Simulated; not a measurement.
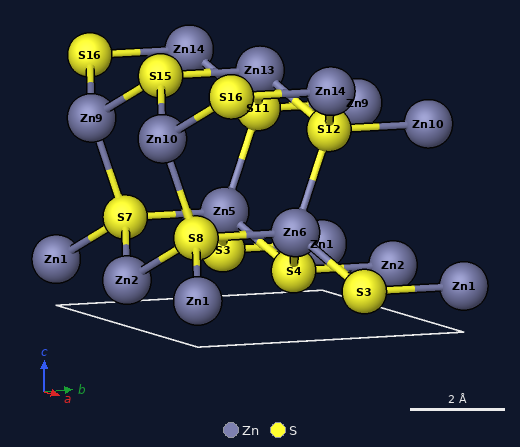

A slab of composition ZnS (cut from the P6_3mc phase), before the constrained relaxation. A ball-and-stick model of the cell of the calculation, outlined in the plane, without the vacuum (origin shifted), seen slightly off an axis.

Case: clean slab, lower planes held. The slab is the (1 0 0) face of ZnS. 8 atoms are held fixed.

Method: DFT PBE+D3(BJ), scalar-relativistic, plane waves, PAW.

The input:
```yaml
crystal:
  lattice:
    - [7.5878855749, 0.0, 0.0]
    - [0.0, 6.2354893644, 0.0]
    - [0.0, 0.0, 20.3808677793]
  atoms:
    - { symbol: Zn, position: [0.5, 0.9943873706, 0.3925249939] }
    - { symbol: Zn, position: [0.0, 0.9943873706, 0.3925249939] }
    - { symbol: S, position: [0.5, 0.6206126294, 0.3925249939] }
    - { symbol: S, position: [0.0, 0.6206126294, 0.3925249939] }
    - { symbol: Zn, position: [0.75, 0.4943873706, 0.4462624969] }
    - { symbol: Zn, position: [0.25, 0.4943873706, 0.4462624969] }
    - { symbol: S, position: [0.75, 0.1206126294, 0.4462624969] }
    - { symbol: S, position: [0.25, 0.1206126294, 0.4462624969] }
    - { symbol: Zn, position: [0.75, 0.9943873706, 0.5537375031] }
    - { symbol: Zn, position: [0.25, 0.9943873706, 0.5537375031] }
    - { symbol: S, position: [0.75, 0.6206126294, 0.5537375031] }
    - { symbol: S, position: [0.25, 0.6206126294, 0.5537375031] }
    - { symbol: Zn, position: [0.0, 0.4943873706, 0.6074750061] }
    - { symbol: Zn, position: [0.5, 0.4943873706, 0.6074750061] }
    - { symbol: S, position: [0.0, 0.1206126294, 0.6074750061] }
    - { symbol: S, position: [0.5, 0.1206126294, 0.6074750061] }
basis:
  ecutwfc: 420
kpoints:
  mp_grid: { grid: [2, 3, 1] }
hamiltonian:
  xc: pbe
  dispersion: d3bj
scf:
  occupations: { method: gaussian, width: 0.05 }
output:
  forces: true
  eigenvalues: true
  write_density: true
  write_potential: true
  elf: true
  volumetric_format: npy
relax:
  adjacent_minimum: "off"
  f_tol: 0.03
  max_steps: 70
  constraints: [{ sites: [0, 1, 2, 3, 4, 5, 6, 7] }]
efield:
  axis: 3
  dipole_correction: true
  ramp_width: 0.04
```

Command:
```bash
dft run input.yaml --threads 4 --pin off --max-ram 10240MiB --backend cpu --events-out ev --progress --plain --runs-dir out
```

> What does the optimiser find from here?

After 4 geometry steps the energy has fallen by 0.940 eV per cell of the calculation. Largest force component left free by the constraints: 1.2 eV/Å at the start, 0.016 eV/Å at the end. The largest moves, 0.59 Å, are those of Zn13 and Zn14. Zn13 goes at 39° to the normal (−c side). By element the largest moves are Zn 0.59 Å, S 0.22 Å. The cell stays as it was. Among the contacts that change: Zn13–S15 2.331 → 2.210 Å, S7–Zn9 2.328 → 2.429 Å, S11–Zn13 2.328 → 2.268 Å, Zn5–S11 2.328 → 2.383 Å. Among the angles between lasting bonds that change: Zn6–S12–Zn13 109.2° → 94.9°, S11–Zn14–S16 109.8° → 122.5°, Zn9–S16–Zn14 109.8° → 97.9°.

History of the run:

```
step  E − E(0), meV/atom  largest force component, eV/Å
   0                0.00                         1.2057
   1              -36.31                         0.7187
   2              -54.84                         0.3122
   3              -58.62                         0.0659
   4              -58.74                         0.0157
```

After the run, drawn alike:

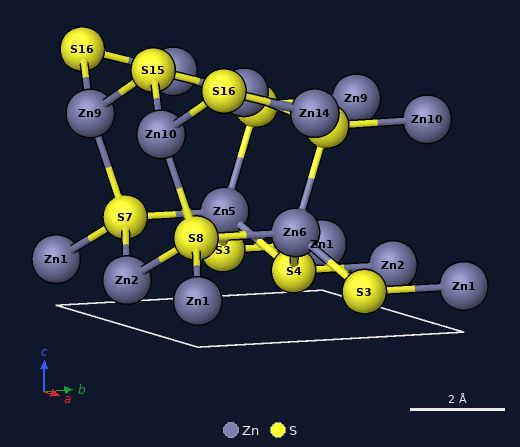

Run time: a run of the PBE+D3(BJ) relaxation behind this (16 atoms in its input) needed 79 s on 4 threads of Intel Xeon at 2.7 GHz, with a peak memory of 1.6 GiB. The host was shared with other jobs. The program was a development build.
